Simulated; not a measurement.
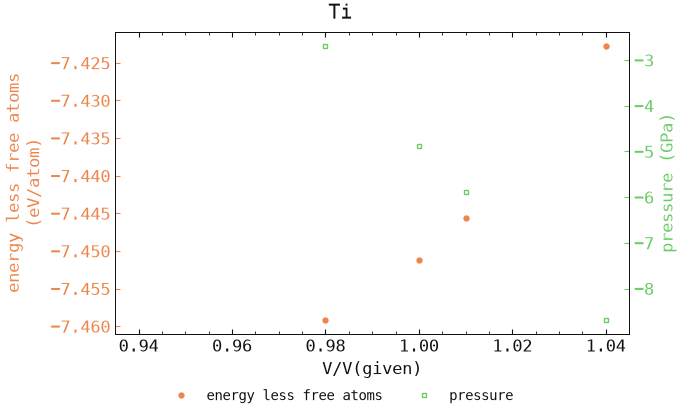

Plotted: energy less free atoms and pressure against V/V(given) for Ti, space group Fm-3m (No. 225).

Cell as given: a = 2.871 Å, b = 2.871 Å, c = 2.871 Å, α = 60.00°, β = 60.00°, γ = 60.00°; 1 atom.

Method: periodic Kohn-Sham DFT of a crystal at fixed atoms, scaled to the stated factor times the given cell; pressure positive in compression, energy less spherical unpolarised free atoms. Level: LDA.

```csv
setting,value
method,all-electron LAPW
relativity,scalar
k mesh,14×14×14
occupations,Fermi–Dirac
smearing width,0.05 eV
basis error target,0.25 (meV/atom)
nucleus,Gaussian
```

V(given) is 16.73 Å³/atom.

The point at V/V(given) 0.94 is left out of the plot. What does the calculation give there?

| V/V(given) | energy less free atoms (eV/atom) | pressure (GPa) |
| --- | --- | --- |
| 0.94 | −7.4602 | 2.4 |

Run times: 5 timed runs behind this took 7.6 to 9.6 s of wall time each (median 7.8 s), on one thread of Arm Neoverse V1. The hosts were shared with other jobs. The program was a development build.
